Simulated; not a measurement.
# Run report: CrIr3, single-point calculation (part 1 of 2)

The run: single-point calculation of CrIr3 (Pm-3m, 4 atoms in the cell). Method and program: DFT, PBE, PAW with the program's default frozen-core files, scalar-relativistic, spin-polarised.

The structure derives from a Materials Project entry. It belongs to a series of runs on one base structure; here: no U, PAW files. Figures and captions count atoms from 1; the log counts them from 0 in places.

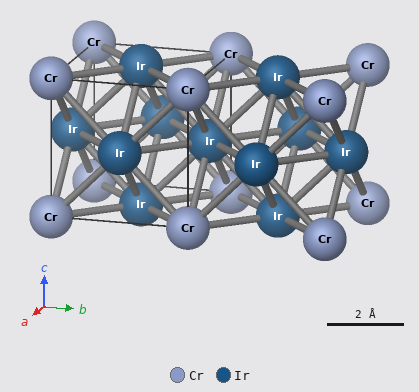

Figure 1. The structure (ball-and-stick view of the cell of the calculation, repeated 1 × 2 × 1, seen at an oblique angle). An atom can appear more than once, as a periodic image.

**Summary**

```json
{"quantity": "outcome", "value": "converged"}
{"quantity": "space group (tolerance 0.01 Å)", "value": "Pm-3m (221)"}
{"quantity": "electrons treated", "value": "65"}
{"quantity": "free energy", "value": "−39184.5767 eV"}
{"quantity": "Fermi energy", "value": "23.526 eV"}
{"quantity": "net moment of the cell", "value": "−1.16 μB"}
{"quantity": "integrated absolute moment", "value": "2.38 μB"}
{"quantity": "pressure", "value": "1.31 GPa"}
{"quantity": "largest force (length of the vector)", "value": "under 0.001 eV/Å"}
{"quantity": "hardware", "value": "2 threads of Arm Neoverse V2, 24 GiB of memory available, shared host"}
{"quantity": "wall time", "value": "8.5 s (CPU time 16 s)"}
{"quantity": "peak memory", "value": "0.45 GiB"}
```

**Notes**

Spin–orbit coupling is left out, which matters for Ir.

**Input**
```yaml
crystal:
  lattice:
    - [3.8141374133, 0.0, 0.0]
    - [0.0, 3.8141374133, 0.0]
    - [0.0, 0.0, 3.8141374133]
  atoms:
    - { symbol: Cr, position: [0.0, 0.0, 0.0], spin: -3.0 }
    - { symbol: Ir, position: [0.0, 0.5, 0.5], spin: 0.8 }
    - { symbol: Ir, position: [0.5, 0.5, 0.0], spin: 0.8 }
    - { symbol: Ir, position: [0.5, 0.0, 0.5], spin: 0.8 }
magnetization:
  spin_polarized: true
kpoints:
  mp_grid: { grid: [9, 9, 9] }
scf:
  occupations: { method: fermi_dirac, width: 0.05 }
hamiltonian:
  xc: pbe
  pseudopotentials: { kind: paw }
output:
  forces: true
  stress: true
  eigenvalues: true
  hubbard: { sites: [{ species: Cr, l: d }, { species: Ir, l: d }] }
  populations: true
  write_density: true
  write_potential: true
  elf: true
  volumetric_format: npy
```

Launched with:
```bash
dft run input.yaml --threads 2 --pin off --max-ram 6144MiB --backend cpu --events-out ev --progress --plain --runs-dir out
```

**Output**
```
Engine: dft, aarch64-unknown-linux-gnu
Pseudopotentials: kind: paw
Pseudopotential: Cr, paw, valence charge 14, recommended cutoff 420 eV (normal), Cr.paw
Pseudopotential: Ir, paw, valence charge 17, recommended cutoff 420 eV (normal), Ir.paw
Functional definition: PBE
  parameter kappa = 0.804
  parameter beta = 0.06672455060314922
  exchange = pbe_x(kappa = kappa, mu = beta*pi^2/3)
  correlation = pbe_c(beta = beta)
Crystal: 4 atoms, lattice volume = 55.487 Å³
Basis set: ecut = 420 eV, 1045 PW (Γ), exchange–correlation on 54×54×54 points (8 copies of the dense FFT grid, shifted against one another)
Bands: 43, of which v1, the nominal top of the filled ones, is band 33 counted from 1 (32 counted from 0)
Symmetry: 48 space group operations
Space group: Pm-3m (ITA 221), of the structure as read, at distance tolerance 3.8e-5 Å
Magnetic group: BNS 221.92 (UNI 1594), of the structure as read, at distance tolerance 3.8e-5 Å
k-points: 35 of 729
Non-local potential: Cr, projectors of the file, l = 0: 3, l = 1: 2, l = 2: 3, l = 3: 1
Non-local potential: Ir, projectors of the file, l = 0: 3, l = 1: 2, l = 2: 2, l = 3: 1
PAW form: soft (Blöchl's): semilocal exchange-correlation on the pseudo side does not see the compensation charge
PAW one-centre angular grid: Cr, 590 points (default); XC on 64 Gauss nodes
PAW one-centre angular grid: Ir, 590 points (default); XC on 64 Gauss nodes
Initial density: superposition of atomic densities (chi_scale 0.1, normalization cell, long waves kept (reshape's long-wave potential 0.00 eV rms))
Starting moments: Σ|m| = 5.4 μB on 4 of 4 sites
Initial wavefunctions: pseudopotential atomic-orbital guess
Functional: x = pbe(κ = 0.804, μ = 0.2195149727645171), c = pbe(β = 0.06672455060314922)
SCF iter   1: F=—  HF=-39186.636069 eV  |F-HF|=—  |Δ(HF+E_count)|=         —  Δρ=8.10e-2 (↑5.94e-2 ↓8.10e-2)  dr2=4.31e0  dr2_m=1.46e0  M=-0.924 μB ∫|m|=2.137 μB  β_m=0.30  ethr=3.10e-3  ⟨swp⟩=5.3  Hψ=9769  notcnv=0  defer=27
Mixer restart at iter 1: flushing history
preconditioner: auto → Kerker (q_TF=auto, 2.801 Å⁻¹)  [metal: Δε(μ)=0.058 eV  Ē_g=8.264 eV  σ=0.050 eV  W_gap=0.28  n_scr=18 (ndim 8)  ℏωp=28.6 eV  f_vac=0.000  D(μ)=2.87/eV (n_scr^D=26)]
spin=Collinear: Kerker preconditioning applied to the charge; magnetization (m = ρ↑ − ρ↓) channel mixes plain (no charge-response kernel on spin).
SCF iter   2: F=—  HF=-39185.112240 eV  |F-HF|=—  |Δ(HF+E_count)|=    1.52e0  Δρ=4.49e-2 (↑3.99e-2 ↓4.49e-2)  dr2=1.70e0  dr2_m=4.88e-1  M=-1.008 μB ∫|m|=2.311 μB  β_m=0.51  ethr=3.10e-3  ⟨swp⟩=2.1  Hψ=4359  notcnv=0  defer=176
SCF iter   3: F=—  HF=-39184.484597 eV  |F-HF|=—  |Δ(HF+E_count)|=   6.28e-1  Δρ=9.43e-3 (↑8.00e-3 ↓9.43e-3)  dr2=9.95e-2  dr2_m=1.29e-2  M=-1.096 μB ∫|m|=2.379 μB  β_m=0.58  ethr=2.62e-3  ⟨swp⟩=2.0  Hψ=4586  notcnv=0  defer=176
SCF iter   4: F=—  HF=-39184.562449 eV  |F-HF|=—  |Δ(HF+E_count)|=   7.79e-2  Δρ=3.87e-3 (↑3.33e-3 ↓3.87e-3)  dr2=2.15e-2  dr2_m=1.46e-3  M=-1.132 μB ∫|m|=2.379 μB  β_m=0.79  ethr=1.53e-4  ⟨swp⟩=2.1  Hψ=4195  notcnv=0  defer=178
SCF iter   5: F=—  HF=-39184.575573 eV  |F-HF|=—  |Δ(HF+E_count)|=   1.31e-2  Δρ=2.51e-3 (↑7.23e-4 ↓2.51e-3)  dr2=3.03e-3  dr2_m=7.61e-4  M=-1.166 μB ∫|m|=2.388 μB  β_m=0.89  ethr=3.31e-5  ⟨swp⟩=2.0  Hψ=4716  notcnv=0  defer=178
SCF iter   6: F=—  HF=-39184.576853 eV  |F-HF|=—  |Δ(HF+E_count)|=   1.28e-3  Δρ=1.31e-3 (↑2.77e-4 ↓1.31e-3)  dr2=1.34e-3  dr2_m=1.65e-4  M=-1.168 μB ∫|m|=2.389 μB  β_m=0.95  ethr=4.66e-6  ⟨swp⟩=2.1  Hψ=3792  notcnv=0  defer=178
SCF iter   7: F=—  HF=-39184.576738 eV  |F-HF|=—  |Δ(HF+E_count)|=   1.15e-4  Δρ=2.93e-4 (↑1.28e-4 ↓2.93e-4)  dr2=1.06e-4  dr2_m=5.49e-6  M=-1.161 μB ∫|m|=2.380 μB  β_m=0.97  ethr=2.07e-6  ⟨swp⟩=2.0  Hψ=4456  notcnv=0  defer=178
SCF iter   8: F=—  HF=-39184.576747 eV  |F-HF|=—  |Δ(HF+E_count)|=   8.83e-6  Δρ=9.69e-5 (↑5.12e-5 ↓9.69e-5)  dr2=1.50e-5  dr2_m=3.43e-7  M=-1.162 μB ∫|m|=2.382 μB  β_m=0.99  ethr=1.63e-7  ⟨swp⟩=1.7  Hψ=3169  notcnv=0  defer=178
SCF iter   9: F=—  HF=-39184.576749 eV  |F-HF|=—  |Δ(HF+E_count)|=   1.56e-6  Δρ=1.05e-5 (↑7.40e-6 ↓1.05e-5)  dr2=3.08e-7  dr2_m=1.63e-9  M=-1.162 μB ∫|m|=2.383 μB  β_m=0.99  ethr=2.31e-8  ⟨swp⟩=1.8  Hψ=3316  notcnv=0  defer=178
SCF iter  10: F=—  HF=-39184.576749 eV  |F-HF|=—  |Δ(HF+E_count)|=   4.39e-9  Δρ=8.68e-6 (↑3.82e-6 ↓8.68e-6)  dr2=1.25e-7  dr2_m=3.63e-9  M=-1.162 μB ∫|m|=2.383 μB  β_m=1.00  ethr=4.74e-10  ⟨swp⟩=1.1  Hψ=3036  notcnv=0  defer=178
SCF iter  11: F=—  HF=-39184.576749 eV  |F-HF|=—  |Δ(HF+E_count)|=   9.47e-9  Δρ=5.73e-7 (↑5.73e-7 ↓1.85e-7)  dr2=3.99e-10  dr2_m=3.29e-11  M=-1.162 μB ∫|m|=2.383 μB  β_m=1.00  ethr=1.92e-10  ⟨swp⟩=1.5  Hψ=3115  notcnv=0  defer=178
SCF iter  12: F=-39184.576749 eV  HF=-39184.576749 eV  |F-HF|=1.31e-10  |Δ(HF+E_count)|=  7.28e-12  Δρ=2.57e-7 (↑2.57e-7 ↓1.53e-7)  dr2=1.70e-10  dr2_m=1.59e-12  M=-1.162 μB ∫|m|=2.383 μB  ethr=1.00e-12  ⟨swp⟩=9.1  Hψ=14825  notcnv=0
SCF 1 converged in 12 iterations: F = -39184.576749 eV  dr2 = 1.70e-10
  greatest PAW one-centre occupation: 1.000 electrons in one spin orbital (limit 2), on the Cr atom at site 0 (counted from 0), in its partial waves of l = 0
```

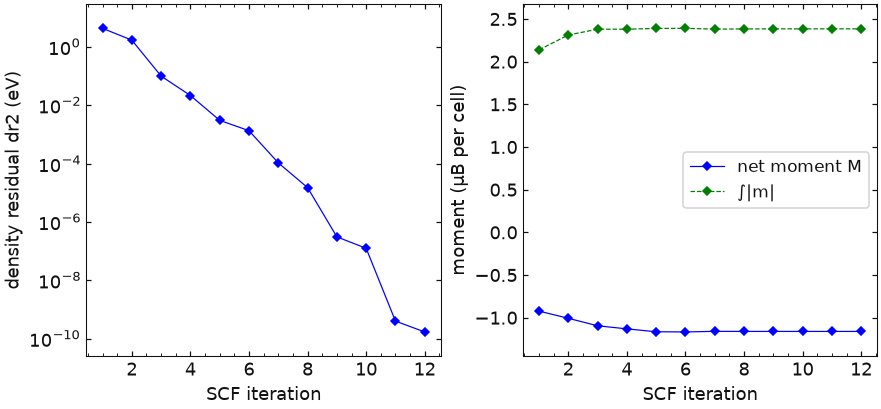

Figure 2. Convergence of the self-consistent field: density residual dr2 and magnetic moment against the SCF iteration. The residual falls at every step. The net moment goes from −0.9 to −1.2 μB per cell.

```
SCF converged after 12 iterations
Magnetization: -1.1623 μB (31.9189 up, 33.0811 down)
Absolute magnetization: 2.3829 μB (∫|ρ↑−ρ↓|, with the PAW one-centre terms)
Spin contamination: 0.3140 ħ² per cell (⟨S²⟩ above its minimum at these occupations)
Per-site moments (μB) at R_I (Å): [(-1.686810092462561, 1.1125135020952208), (0.18208822944631725, 1.1125135020952208), (0.18208822944631728, 1.1125135020952208), (0.18208822944631745, 1.1125135020952208)]
Free energy (F): -39184.576749 eV
Harris-Foulkes:  -39184.576749 eV  (|F-HF|=1.31e-10)
Internal energy: -39184.544385 eV  (E = F + TS)
E sigma→0 (E₀):  -39184.560567 eV
Entropy (-TS):   -0.032363 eV (-8.091 meV/atom)
Fermi energy:    23.525883 eV
--- Per-component energies (eV) ---
  E_band       = -437.555565
  E_kinetic    = 2209.197818
  E_local      = -4492.085330  (includes V_loc(G=0)·N_el)
  E_nonlocal   = 296.248546
  E_hartree    = 1781.039776
  E_xc         = -943.886332
  E_vxc        = -1078.868756  (∫ρ·V_xc dr)
  E_paw        = -28864.808486  (= ΣΔE_a)
  E_vpaw       = -934.127922  (= ΣTr[D̂ρ^β])
  E_aug_tail   = 0.000525  (compensation charges beyond the density's cutoff)
  E_ewald      = -9170.250902
  E_smearing   = -0.032363  (= −TS)
  E_closure    = -0.000000  (closes the sum)
  Σ components = -39184.576749   (vs F -39184.576749, Δ=0.00e0)
--- Forces (eV/Å), atoms counted from 1 ---
  atom   1  Cr    -0.00000000     0.00000000     0.00000000
  atom   2  Ir     0.00000000     0.00000000     0.00000000
  atom   3  Ir     0.00000000     0.00000000    -0.00000000
  atom   4  Ir    -0.00000000    -0.00000000    -0.00000000
  max |Σ_I F_I| component: 6.57e-29 eV/Å
--- Stress (GPa, compression-positive) ---
        1.309350       0.000000       0.000000
       -0.000000       1.309350       0.000000
        0.000000       0.000000       1.309350
  P = ⅓ Tr σ = 1.3094 GPa (13.094 kbar)
--- Band table (eV; the first three rows and the last of 70) ---
  k-point 0 ↑: bands = ["-69.0674", "-68.9952", "-68.9952", "-47.4203", "-26.2201", "-26.2201", "-26.2201", "-25.8454", "-25.8454", "-25.8454", "-25.6564", "-25.6564", "-25.6564", "-18.7806", "-18.7806", "-18.7806", "13.3344", "16.0608", "16.9677", "16.9677", "17.1145", "17.1145", "17.1145", "20.8683", "20.8683", "20.8683", "23.1930", "23.1930", "24.8234", "25.4222", "25.4222", "25.4222", "25.6562", "25.6562", "25.7604", "25.7604", "25.7604", "25.9196", "25.9196", "25.9196", "34.0258", "34.0258", "35.4180"]
  k-point 1 ↑: bands = ["-69.0654", "-68.9971", "-68.9952", "-47.4203", "-26.2104", "-26.2104", "-26.2041", "-25.8483", "-25.8483", "-25.8464", "-25.6745", "-25.6635", "-25.6635", "-18.7826", "-18.7812", "-18.7812", "13.5118", "16.1832", "17.0213", "17.1232", "17.1804", "17.2300", "17.2300", "20.7462", "20.9201", "20.9201", "23.0109", "23.2245", "24.1431", "24.1431", "24.6192", "25.0233", "25.4228", "25.5263", "25.5263", "25.5421", "25.5785", "25.9197", "27.2945", "27.2945", "33.7665", "34.0505", "35.5290"]
  k-point 2 ↑: bands = ["-69.0600", "-69.0026", "-68.9952", "-47.4203", "-26.1839", "-26.1839", "-26.1577", "-25.8579", "-25.8579", "-25.8487", "-25.7260", "-25.6811", "-25.6811", "-18.7877", "-18.7829", "-18.7829", "14.0227", "16.5219", "17.1508", "17.3673", "17.5677", "17.5714", "17.5714", "20.4210", "21.0298", "21.0298", "22.4979", "22.8083", "22.8083", "23.2917", "23.5222", "24.0295", "24.9766", "24.9766", "25.1584", "25.4023", "25.4244", "25.9201", "28.9154", "28.9154", "33.2343", "33.6811", "35.2782"]
  k-point 34 ↓: bands = ["-68.9249", "-68.9227", "-68.9227", "-49.2070", "-26.2917", "-26.0223", "-26.0214", "-26.0214", "-25.5890", "-25.5890", "-25.5403", "-25.5403", "-25.5393", "-20.5355", "-20.5342", "-20.5342", "16.3478", "16.4745", "16.4745", "16.6866", "19.8706", "19.8706", "20.0227", "20.4237", "20.6378", "20.6378", "21.0784", "21.0784", "22.6300", "22.6300", "22.6781", "22.8003", "24.5428", "24.5428", "24.5919", "24.5919", "24.9378", "25.0912", "25.3530", "25.3530", "30.7279", "30.7279", "31.1684"]
--- Löwdin populations: 4 sites ---
  site symbol       q [e]    m [muB]
     0     Cr     13.9698    -1.7684
     1     Ir     16.7758     0.1969
     2     Ir     16.7758     0.1969
     3     Ir     16.7758     0.1969
  spilling = 0.010811 (of n_electrons = 65.000000)
```
